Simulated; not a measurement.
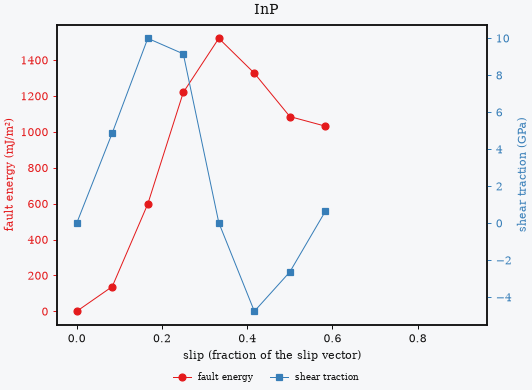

Plotted: fault energy and shear traction against slip for InP, space group F-43m (No. 216).

The given structure:
```yaml
crystal:
  lattice:
    - [2.95357, -2.95357, 0.00000]
    - [2.95357, 0.00000, -2.95357]
    - [5.90714, 5.90714, 5.90714]
  atoms:
    - { symbol: In, position: [0.00000, 0.00000, 0.79170] }
    - { symbol: In, position: [0.33333, 0.33333, 0.45837] }
    - { symbol: In, position: [0.66667, 0.66667, 0.12503] }
    - { symbol: P, position: [0.66667, 0.66667, 0.87503] }
    - { symbol: P, position: [0.00000, 0.00000, 0.54170] }
    - { symbol: P, position: [0.33333, 0.33333, 0.20837] }
```

How it was computed, with an electronic-structure code: rigid slide of a crystal across a plane by tilting cell vector c, one fault a cell, unrelaxed, by plane-wave density functional theory with PAW datasets, free energies less that of the undisturbed cell; scalar-relativistic. Level: r2SCAN, no spin polarisation.

- wave cutoff: 500 eV
- k mesh: 7×7×3
- occupations: Gaussian
- smearing width: 0.05 eV
- k shift: (0, 0, 0) (mesh steps)
- start: relaxed
- height of the cut: 0 (fraction of cell vector c)
- slip vector: (1, 1) (multiples of cell vectors a and b)

The points at slip 0.6667, 0.7500, 0.8333 and 0.9167 are left out of the plot. What values does the calculation give there?

```
slip (fraction of the slip vector)  fault energy (mJ/m²)  shear traction (GPa)
                            0.6667                1082.3                 -0.02
                            0.7500                 920.0                 -5.59
                            0.8333                 489.4                 -7.55
                            0.9167                 122.3                 -4.14
```

Note: odd k mesh can miss points on the zone edge.

Cost: 12 of the runs behind this (r2SCAN single point; inputs of 6 atoms) took 12 to 28 s of wall time each (median 22 s), on 2 threads of Intel Xeon Platinum 8175M (Skylake/Cascade Lake). Launch command: `dft run input.yaml --threads 2 --pin off --max-ram 5120MiB --backend cpu --events-out ev --progress --plain --runs-dir out`. The hosts were shared with other jobs. The program was a development build.
